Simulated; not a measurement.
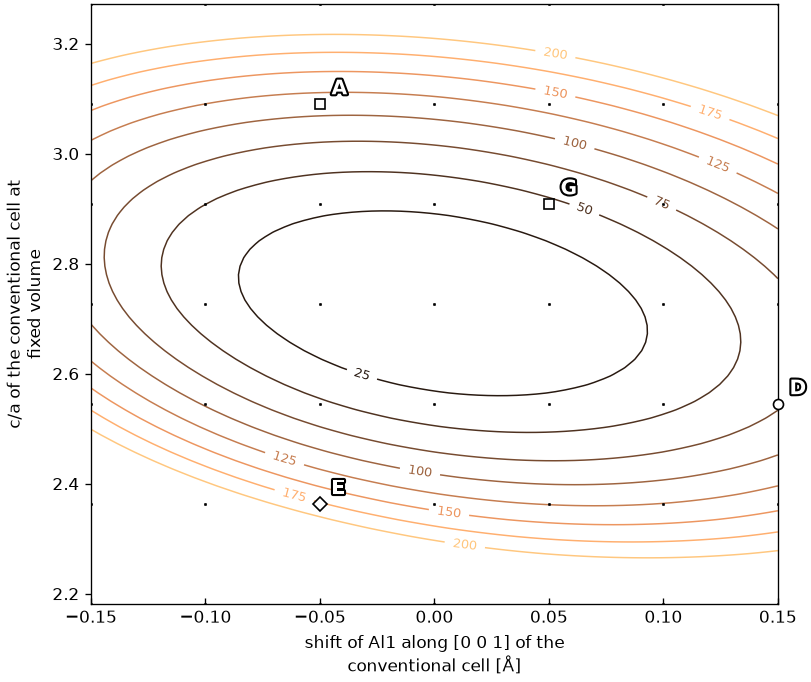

Al2O3 (R-3c, No. 167; 10 atoms in the cell). 
- The energy is mapped over a free internal coordinate and the cell.
- First axis: shift of Al1 along [0 0 1] of the conventional cell, Cartesian (0 0 1), its symmetry partners moved as symmetry demands (measured in the relaxed cell). Second axis: c/a of the conventional cell at fixed volume.
- Nothing is relaxed (all other coordinates fixed).
- Grid: 7 × 7 points.
- Points are written as (first, second).
- Energies: meV/atom, counted from the lowest grid point.
- The calculation used DFT PBEsol, scalar-relativistic, plane waves, PAW. Settings: cutoff 520 eV, k-mesh 6×6×6, gaussian smearing 0.05 eV, no spin polarisation.

Drawn: contour lines labelled in meV/atom (none above 200), dots at the grid points, lettered points. Between grid points the surface is interpolated.

**What kind of point is each of A, E, G: minimum, saddle, maximum or slope?**

A: on a slope; E: on a slope; G: on a slope. (In these two coordinates alone; a stationary point may lie a little off the grid point.)

**Rank the lettered points by energy, lowest first.**

G (46 meV/atom), D (73 meV/atom), A (112 meV/atom), E (178 meV/atom).

PAW datasets: the set soft_1.

Run time: the run behind this (10 atoms in its input) took 6.4 min of wall time on 2 threads of Arm Neoverse N1. Command: `dft run input.yaml --threads 2 --pin off --max-ram 4096MiB --backend cpu --events-out ev --progress --plain --runs-dir out`. The host was shared with other jobs. The program was a development build.
